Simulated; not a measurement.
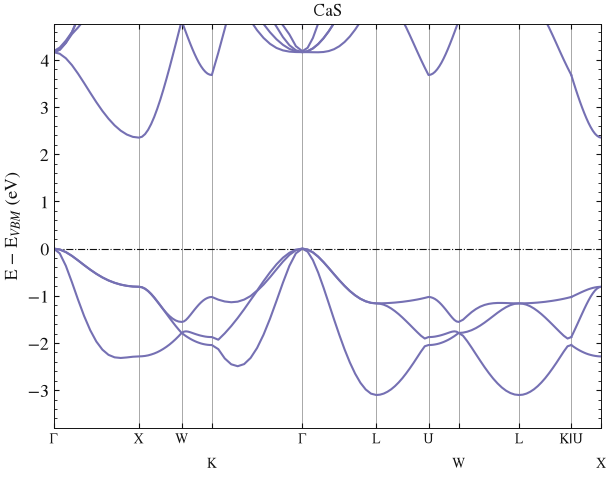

Describe the figure.

Band structure of rocksalt CaS, space group Fm-3m, 2 atoms in the primitive cell (cubic a = 5.686 Å). Method: PBE, built-in PAW, no spin polarisation, no spin-orbit coupling, 8×8×8 k mesh, 420 eV cutoff, Fermi-Dirac smearing of 0.05 eV. Energies are counted from the top of the valence band.

A semiconductor. The gap along this path is 2.35 eV and indirect, from the valence-band top at Γ to the conduction-band bottom at X; the smallest direct gap is 3.16 eV, at X. Three bands meet at the valence-band top at Γ: it is triply degenerate (spin aside). The direct gaps are 4.70 eV at U, 4.70 eV at K and 3.16 eV at X.

LDA, GGA and most meta-GGA functionals understate gaps.

Cost: a run of the PBE band structure behind this (2 atoms in its input) took 2.3 s of wall time on one thread of Intel Xeon at 2.3 GHz, with a peak memory of 0.32 GiB. The host was shared, and the program was a development build.
